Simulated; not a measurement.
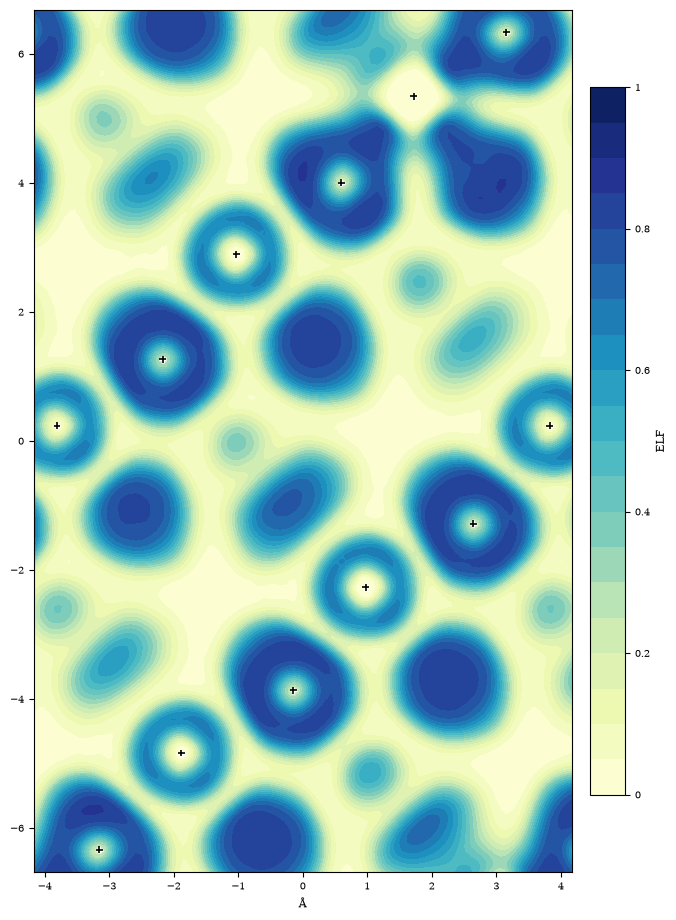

The electron localisation function on a plane through atoms (crosses mark nuclei in the plane).

These are results of an electronic-structure code, DFT PBEsol, scalar-relativistic, plane waves, PAW, not measurements.

Candidates:
A. Zn$_{15}$CuS$_{16}$ (cell charge −1, with a compensating background) (cell with a defect), a = 9.28 Å, b = 9.28 Å, c = 9.28 Å, α = 109.47°, β = 109.47°, γ = 109.47°. Computed without spin polarisation.
B. Ti$_{9}$PO$_{20}$ (cell with a defect), a = 7.64 Å, b = 7.64 Å, c = 7.64 Å, α = 102.54°, β = 113.04°, γ = 113.04°. Spin-polarised.
C. Ti$_{9}$NbO$_{20}$ (cell charge +1, with a compensating background) (cell with a defect), a = 7.64 Å, b = 7.64 Å, c = 7.64 Å, α = 102.54°, β = 113.04°, γ = 113.04°. Computed without spin polarisation.

### Which system is this?

Candidate B: Ti$_{9}$PO$_{20}$ on the (101) plane of the calculation cell, which holds P, Ti and O. Ti–O (1.95 Å): the ELF peaks at about 0.85 in the valence shell of O, 0.6 Å from its nucleus, and is about 0.20 at the midpoint (no shared electron pair shows on this line). Ti–O (1.99 Å): the ELF peaks at about 0.85 in the valence shell of O, 0.6 Å from its nucleus, and is about 0.20 at the midpoint: no localised pair shows between them.

Timing: 3 timed runs behind this (PBEsol relaxation; inputs of 30 to 32 atoms) took 14 s to 2.4 min of wall time each, on 8 threads of Arm Neoverse N1 or Arm Neoverse V1. Launch command: `dft run input.yaml --threads 8 --pin off --max-ram 16384MiB --backend cpu --events-out ev --progress --plain --runs-dir out`. The hosts were shared, and the program was a development build.
